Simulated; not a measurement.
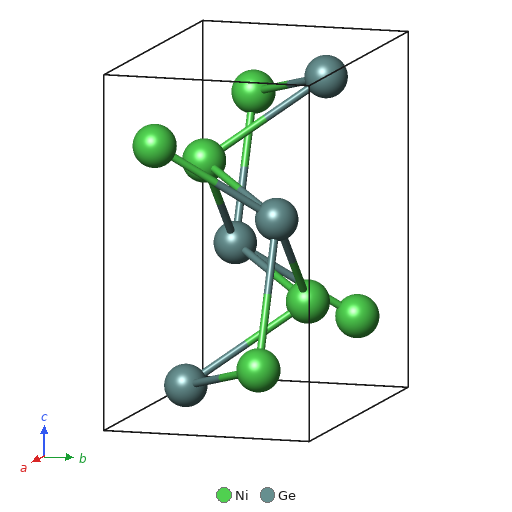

System: NiGe, space group Pnma (No. 62). The picture shows the cell.

Starting cell:
```
CELL_PARAMETERS angstrom
5.37824 0.00000 0.00000
0.00000 3.49091 0.00000
0.00000 0.00000 5.86193
ATOMIC_POSITIONS crystal
Ni 0.99430 0.75000 0.19144
Ni 0.00570 0.25000 0.80856
Ni 0.50570 0.25000 0.69144
Ni 0.49430 0.75000 0.30856
Ge 0.80969 0.75000 0.58736
Ge 0.19031 0.25000 0.41264
Ge 0.69031 0.25000 0.08736
Ge 0.30969 0.75000 0.91264
```

Computed with an electronic-structure code: harmonic phonon frequencies at the irreducible points of a q mesh with atoms at rest in the given cell, q in fractions of the reciprocal cell vectors, no long-range term at q = 0, imaginary frequencies are negative, the first points where there are many; plane waves with PAW datasets. Level: PBE, no spin polarisation.

wave cutoff 420 eV; k mesh 8×12×8; occupations Fermi–Dirac; smearing width 0.15 eV; pressure 0 GPa; phonon method linear response; q mesh 1×2×1.

Predict the phonon frequencies at several wave vectors (in fractions of the reciprocal vectors of the given cell).

No frequency is imaginary, so the structure is stable to these displacements at the wave vectors computed. The highest mode among the wave vectors computed lies at 269.3 cm⁻¹, at (0 −0.5 0).

| at | frequency (cm⁻¹) |
| --- | --- |
| (0 0 0) | 0.0 |
| (0 0 0) | 0.0 |
| (0 0 0) | 0.0 |
| (0 0 0) | 98.4 |
| (0 0 0) | 132.4 |
| (0 0 0) | 133.3 |
| (0 0 0) | 146.8 |
| (0 0 0) | 148.5 |
| (0 0 0) | 149.2 |
| (0 0 0) | 155.0 |
| (0 0 0) | 159.2 |
| (0 0 0) | 173.6 |
| (0 0 0) | 188.0 |
| (0 0 0) | 189.5 |
| (0 0 0) | 190.5 |
| (0 0 0) | 206.8 |
| (0 0 0) | 211.4 |
| (0 0 0) | 212.0 |
| (0 0 0) | 225.9 |
| (0 0 0) | 233.0 |
| (0 0 0) | 248.4 |
| (0 0 0) | 248.5 |
| (0 0 0) | 262.1 |
| (0 0 0) | 262.6 |
| (0 −0.5 0) | 93.8 |
| (0 −0.5 0) | 93.8 |
| (0 −0.5 0) | 111.5 |
| (0 −0.5 0) | 111.5 |
| (0 −0.5 0) | 126.7 |
| (0 −0.5 0) | 126.7 |
| (0 −0.5 0) | 130.9 |
| (0 −0.5 0) | 130.9 |
| (0 −0.5 0) | 135.0 |
| (0 −0.5 0) | 135.0 |
| (0 −0.5 0) | 167.1 |
| (0 −0.5 0) | 167.1 |
| (0 −0.5 0) | 193.7 |
| (0 −0.5 0) | 193.7 |
| (0 −0.5 0) | 200.9 |
| (0 −0.5 0) | 200.9 |
| (0 −0.5 0) | 227.1 |
| (0 −0.5 0) | 227.1 |
| (0 −0.5 0) | 238.2 |
| (0 −0.5 0) | 238.2 |
| (0 −0.5 0) | 242.3 |
| (0 −0.5 0) | 242.3 |
| (0 −0.5 0) | 269.3 |
| (0 −0.5 0) | 269.3 |

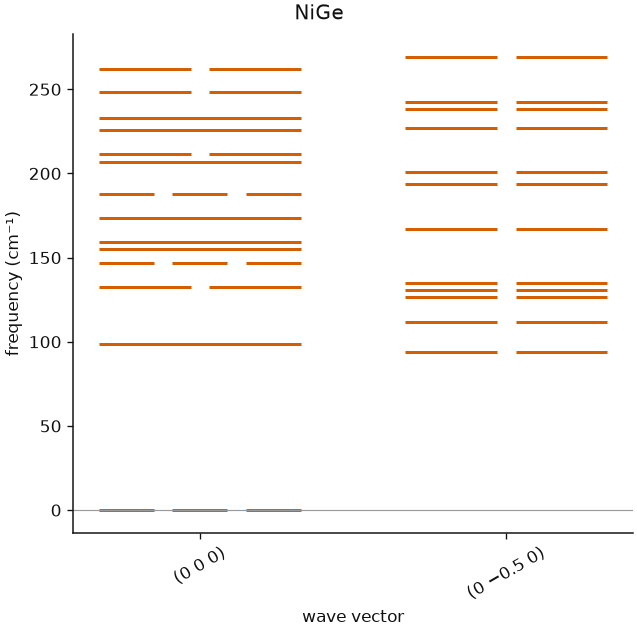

Imaginary frequencies are drawn as negative.

Limits of the calculation: levels loosely converged; metal sensitive to the k mesh; no spin polarisation, a magnetic state may lie lower.

Time and hardware: the PBE phonon run behind this took 15 min of wall time on 4 threads of Intel Xeon Platinum 8259CL (Skylake/Cascade Lake), with a peak memory of 5 GiB. Command: `dft run input.yaml --threads 4 --pin off --max-ram 8192MiB --backend cpu --events-out ev --progress --plain --runs-dir out`. The host was shared, so the time is rough. The program was a development build.
